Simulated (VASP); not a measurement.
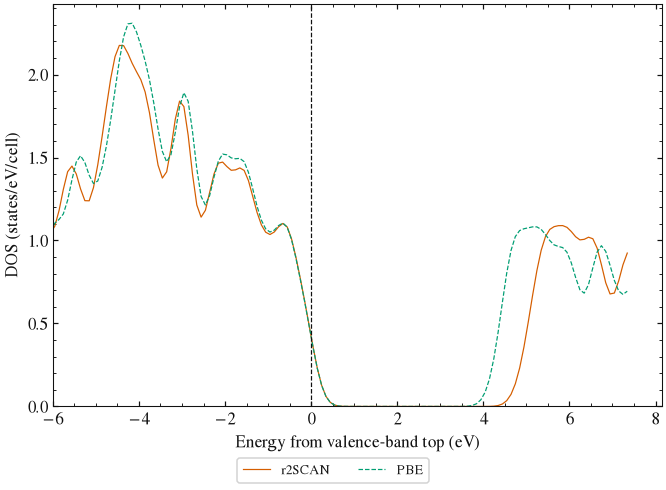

Total densities of states of layered hexagonal BN, space group P6_3/mmc, 4 atoms in the cell (a = 2.507 Å, c = 6.574 Å (hexagonal axes)), by two methods on the same cell. The DOS curves are built from the levels of the k mesh with Gaussians 0.55 eV wide, which also blur the band edges; ripples of that width can come from the mesh. Each is counted from its own valence-band top.

What changes from one method to the other?

Answer. r2SCAN gives a gap of 4.81 eV and PBE gives a gap of 4.21 eV. No single filled peak stands out in both curves.

Settings. r2SCAN: VASP PAW PBE potentials, release 64 (B, N), no spin polarisation, no spin-orbit coupling, 12×12×4 k mesh, 520 eV cutoff, Gaussian smearing of 0.03 eV (VASP 6.6.1). PBE: VASP PAW PBE potentials, release 64 (B, N), no spin polarisation, no spin-orbit coupling, 12×12×4 k mesh, 520 eV cutoff, Gaussian smearing of 0.03 eV (VASP 6.6.1).

Gaps are the smallest over all k points computed. LDA, GGA and most meta-GGA functionals understate gaps. r2SCAN: the PAW data sets were made with another functional.

Wall times with 4 atoms in the input: PBE band structure, 31 s; r2SCAN band structure, 2.5 min. They ran on 2 MPI ranks of AMD EPYC 9R45 (Zen 5). Launch command: `mpirun -np 2 vasp_std > vasp.out`. This isn't a like-for-like benchmark. The hosts were shared, so the times are rough.
